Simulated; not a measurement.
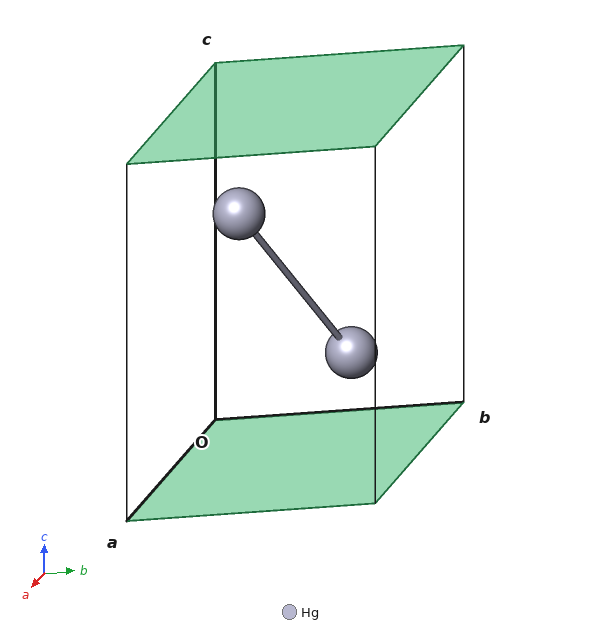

Every member of one family of equally spaced planes, hx + ky + lz = a whole number, that cuts the unit cell is shaded (one member passes through the origin O). Crystal: Hg, coordinates from a relaxation with the program, DFT r2SCAN, scalar-relativistic, plane waves, PAW. The drawing is computed from the coordinates (standard cell, symmetry found to 0.002 Å).

a = 3.458 Å, b = 3.458 Å, c = 5.426 Å, α = 90.00°, β = 90.00°, γ = 120.00°.

### What are the Miller indices?

(0 0 1), in four indices (0 0 0 1); the opposite sign names the same planes. The member next to the origin meets the axes a never, b never, c at 1.

### What is the spacing?

d = 5.426 Å.

### Which atoms of the cell lie in these planes (within 0.03 Å)?

No atom.

### The space group is P6_3/mmc (No. 194). How many reflections hkl are equivalent to this one (itself included), and does it occur?

2 reflections are equivalent in the Laue class 6/mmm. The reflection is systematically absent, by a glide plane.

The r2SCAN cell relaxation behind this (2 atoms in its input) took 38 s of wall time on one thread (processor not recorded). The program was a development build.
